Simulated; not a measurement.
System: Te₂Mo, space group P6_3/mmc (No. 194).

The given structure:
```yaml
crystal:
  lattice:
    - [3.49640, 0.00000, 0.00000]
    - [-1.74820, 3.02797, 0.00000]
    - [0.00000, 0.00000, 13.70084]
  atoms:
    - { symbol: Te, position: [0.33333, 0.66667, 0.61734] }
    - { symbol: Te, position: [0.66667, 0.33333, 0.11734] }
    - { symbol: Te, position: [0.33333, 0.66667, 0.88266] }
    - { symbol: Te, position: [0.66667, 0.33333, 0.38266] }
    - { symbol: Mo, position: [0.33333, 0.66667, 0.25000] }
    - { symbol: Mo, position: [0.66667, 0.33333, 0.75000] }
```

Displacement pattern for amplitude 1 (x, y, z for each atom, in the order of the cell):
```json
{"atom": "Te1", "x": "0.00", "y": "0.00", "z": "0.00"}
{"atom": "Te2", "x": "-0.26", "y": "-0.26", "z": "0.00"}
{"atom": "Te3", "x": "0.00", "y": "0.00", "z": "0.00"}
{"atom": "Te4", "x": "-0.26", "y": "-0.26", "z": "0.00"}
{"atom": "Mo5", "x": "0.71", "y": "0.71", "z": "0.00"}
{"atom": "Mo6", "x": "0.00", "y": "0.00", "z": "0.00"}
```

Calculation: a normal mode of the cell frozen into a crystal at growing amplitude, by plane-wave density functional theory with PAW datasets, free energies less that of the undisturbed cell; scalar-relativistic. Level: PBE with D3(BJ), no spin polarisation.

- wave cutoff: 420 eV
- k mesh: 12×12×2
- occupations: Gaussian
- smearing width: 0.05 eV
- k shift: (0, 0, 0) (mesh steps)
- start: relaxed

Describe the result: the energy change against mode amplitude. The mode amplitude takes the values −0.12, −0.06, 0.00, 0.09 Å.

The energy rises on both sides of the starting structure, which is therefore the lowest of these points. The energy change is 195.3 meV/cell at mode amplitude −0.12 Å and 104.4 meV/cell at 0.09 Å; the lowest computed point is at mode amplitude 0.00 Å (0.0 meV/cell), and no other minimum shows among the points.

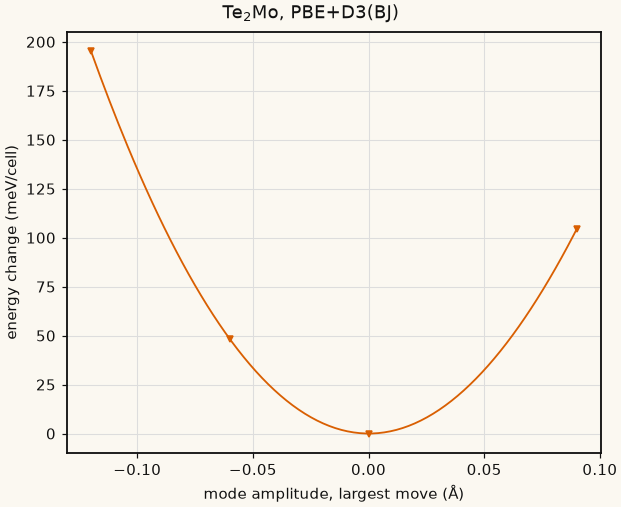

Cost: 4 of the runs behind this (PBE+D3(BJ) single point; inputs of 6 atoms) took 8.8 to 79 s of wall time each, on 2 threads of Arm Neoverse V1 or Intel Xeon Platinum 8259CL (Skylake/Cascade Lake). Launch command: `dft run input.yaml --threads 2 --pin off --max-ram 5120MiB --backend cpu --events-out ev --progress --plain --runs-dir out`. The hosts were shared, and the program was a development build.
